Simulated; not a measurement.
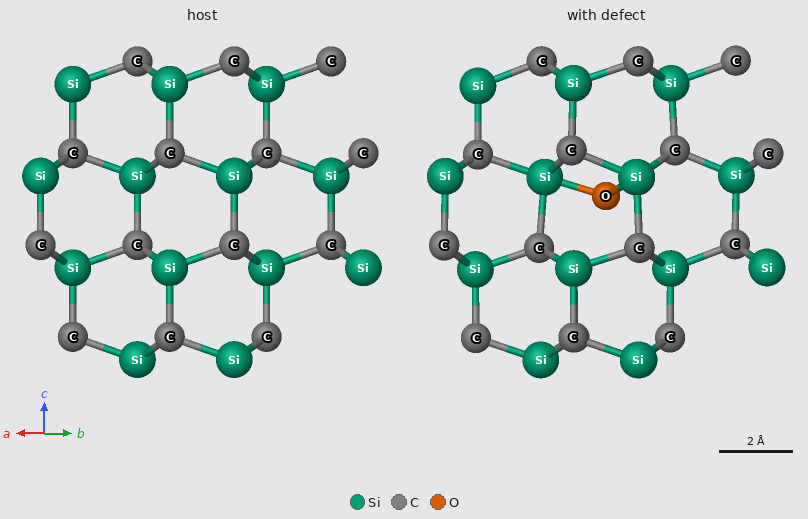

Left: perfect SiC. Right: the same region with one point defect, after relaxing the atoms in a supercell of 48 sites. The picture is a ball-and-stick view of the atoms within 5.4 Å of one point, in a slice 4.2 Å thick across the line of sight, seen along [110].

All numbers below come from an electronic-structure code, DFT PBE, scalar-relativistic, plane waves, PAW. (plane-wave cutoff 420 eV; k-point mesh 3 × 3 × 3; occupations gaussian; smearing width 0.01 eV; collinear spin) The cell is small and the k-mesh coarse, so the numbers are rough. A uniform background neutralises the charged cell. The axes drawn are those of the host's conventional cell.

Q: Which defect is it?

A: An extra oxygen atom is put between the host's atoms (an interstitial).

The charge state of the cell is −1.

Q: What does the relaxation do around it?

A: The O atom starts with 3 Si at 1.98 Å, 6 C at 2.08 to 2.32 Å around its place and ends with 3 Si at 1.77 Å. Of the host's atoms, a carbon atom moves furthest from its site, by 0.15 Å.

Wall times, where recorded: PBE single point (48 atoms), 9.1 s; PBE relaxation (49 atoms), 4.1 min. They ran on 4 threads of Arm Neoverse V2. Each time covers all that its run computed. The machines were shared, so the times are rough. The program was a development build.
